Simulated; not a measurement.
One cell, run at 4 values of the k-point mesh.
System: LaZn (Pm-3m, 2 atoms in the cell).
Method: DFT, PBE, PAW with the program's default frozen-core files, scalar-relativistic; cutoff 420 eV, Fermi–Dirac smearing of 0.05 eV.
ΔE is the free energy less its value at the densest setting, 15×15×15.
Dashed lines or grey bands mark the tolerance: 1 meV/atom and 0.1 GPa.
On logarithmic panels, open markers lie below the reference value and filled ones above.
Values: 3×3×3, 6×6×6, 8×8×8 and 15×15×15.

How do the results converge (to 1 meV/atom and 0.1 GPa)?

Answer. The free energy at the last setting but one, 8×8×8, is still more than 1 meV/atom from the densest setting's value, so the scan doesn't show it converged. It is off by 170 meV/atom at 3×3×3, 1.3 meV/atom at 6×6×6 and 7 meV/atom at 8×8×8 (on both sides of it). The pressure at the last setting but one, 8×8×8, is still more than 0.1 GPa from the densest setting's value, so the scan doesn't show it converged. The closer agreement at 6×6×6 is by chance. It is −2.3 GPa at 3×3×3, 0.5 GPa at 6×6×6, 0.7 GPa at 8×8×8 and 0.5 GPa at 15×15×15.

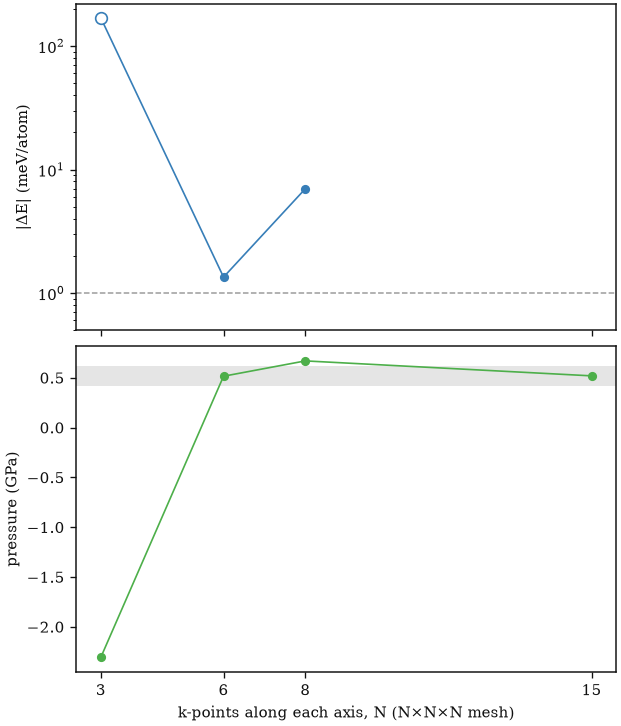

Run times: 4 timed runs behind this (inputs of 2 atoms) needed 3.7 to 8.9 s of wall time each, on one thread of Arm Neoverse V1 (where recorded). Some hosts were shared, so the times are rough. The program was a development build.
